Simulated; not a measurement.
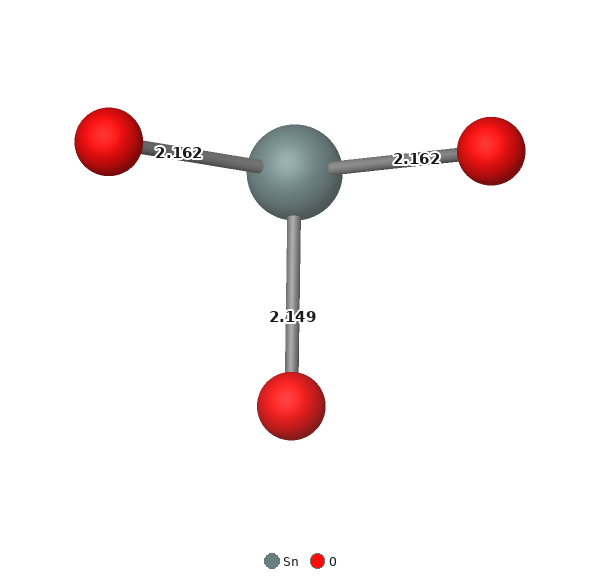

The surroundings of site Sn1 (at 0.000, 0.235, 0.527) in SnO in space group Pmn2_1, with bond lengths in Å.

The cell is taken from the end point of a relaxation with DFT PBE+D3(BJ), scalar-relativistic, plane waves, PAW.

```
Sn O
1.0
     3.34567    0.00000    0.00000
     0.00000    5.71186    0.00000
     0.00000    0.00000    3.92136
Sn O
2 2
Direct
  0.00000 0.23474 0.52694
  0.50000 0.76526 0.02694
  0.00000 0.88336 0.72306
  0.50000 0.11664 0.22306
```

Bond valence s = exp((R0 − d)/b), R0 fitted to published crystal structures with b = 0.37 Å; R0 in Å: Sn2+–O 1.962; Sn4+–O 1.887.

### Which oxidation state of Sn do these bonds support?

With the Sn2+ parameters the computed sum is 1 × 0.603 + 2 × 0.582 = 1.77. With the Sn4+ parameters the computed sum is 1 × 0.493 + 2 × 0.476 = 1.44. The sum matches its own assumption best for Sn2+, which also balances the formula's charge.

### And over the whole structure?

| site | x, y, z | formal valence | bond-valence sum | difference |
| --- | --- | --- | --- | --- |
| Sn1 | 0.000, 0.235, 0.527 | +2 | 1.85 | -0.15 |
| O1 | 0.000, 0.883, 0.723 | −2 | 1.85 | -0.15 |

These sums include all anions within 5 Å. The global instability index (root mean square of the differences over all atoms) is 0.15 v.u.: moderate strain, common in real structures. Cells relaxed with PBE tend to have slightly long bonds, which lowers the sums.

Time and hardware: a run of the PBE+D3(BJ) cell relaxation behind this (4 atoms in its input) took 8.1 min of wall time on one thread of Intel Xeon at 2.5 GHz (Skylake/Cascade Lake), with a peak memory of 0.48 GiB. The command was `dft run input.yaml --threads 1 --pin off --max-ram 2560MiB --backend cpu --events-out ev --progress --plain --runs-dir out`. The host was shared, so the time is rough. The program was a development build.
